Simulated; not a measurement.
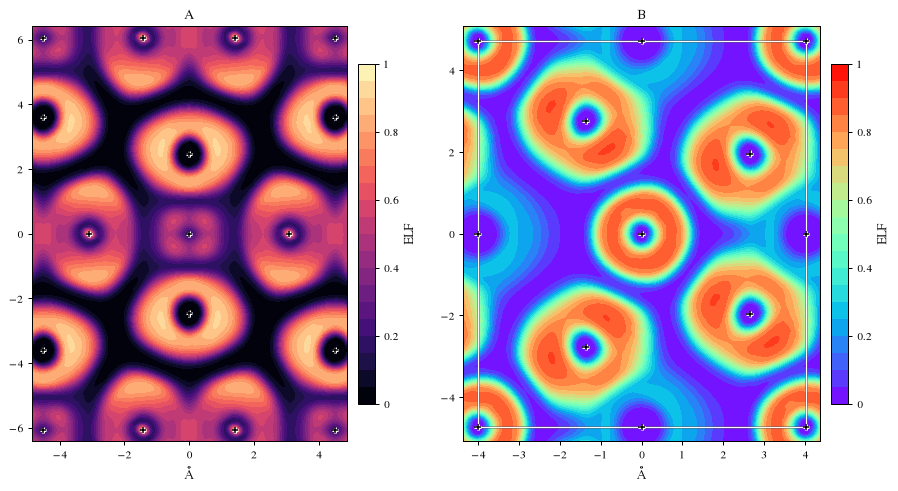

The electron localisation function of 2 systems, each on a plane through atoms (crosses mark nuclei in the plane).

Theory: DFT, r2SCAN, plane waves, PAW.

System 1: SrLi$_{2}$SnS$_{4}$, the (11̄0) plane of the conventional cell. Space group I-42m; started from the measured structure prototype, which need not be the ambient phase.

System 2: Cs$_{2}$PdI$_{2}$Br$_{4}$, the (11̄0) plane of the conventional cell. Space group I4/mmm; started from the measured structure prototype, which need not be the ambient phase.

```
CELL_PARAMETERS angstrom
8.56758 0.00000 0.00000
0.00000 8.56758 0.00000
0.00000 0.00000 9.03002
ATOMIC_POSITIONS crystal
Cs 0.00000 0.50000 0.25000
Cs 0.50000 0.00000 0.75000
Cs 0.50000 0.00000 0.25000
Cs 0.00000 0.50000 0.75000
Pd 0.00000 0.00000 0.00000
Pd 0.50000 0.50000 0.50000
I 0.00000 0.00000 0.34210
I 0.50000 0.50000 0.84210
I 0.00000 0.00000 0.65790
I 0.50000 0.50000 0.15790
Br 0.20316 0.20316 0.00000
Br 0.70316 0.70316 0.50000
Br 0.79684 0.20316 0.00000
Br 0.29684 0.70316 0.50000
Br 0.29684 0.29684 0.50000
Br 0.79684 0.79684 0.00000
Br 0.20316 0.79684 0.00000
Br 0.70316 0.29684 0.50000
```

Which map belongs to which system?

Panel A is system 2, Cs$_{2}$PdI$_{2}$Br$_{4}$: the plane holds Pd, I and Br. Pd–Br (2.46 Å): the ELF is about 0.45 at the midpoint. Panel B is system 1, SrLi$_{2}$SnS$_{4}$: the plane holds Sr, Sn and S. Sn–S (2.39 Å): the ELF peaks at about 0.80 in the valence shell of S, 0.9 Å from its nucleus, and is about 0.60 at the midpoint.

Wall time of the runs: r2SCAN single point (9 atoms), 18 s; r2SCAN relaxation (8 atoms), 43 s. They ran on 2 threads of AMD EPYC 7R13 (Zen 3). Launch command: `dft run input.yaml --threads 2 --pin off --max-ram 20275MiB --backend cpu --events-out ev --progress --plain --runs-dir out`. Each time covers all that its run computed. The hosts were shared with other jobs. The program was a development build.
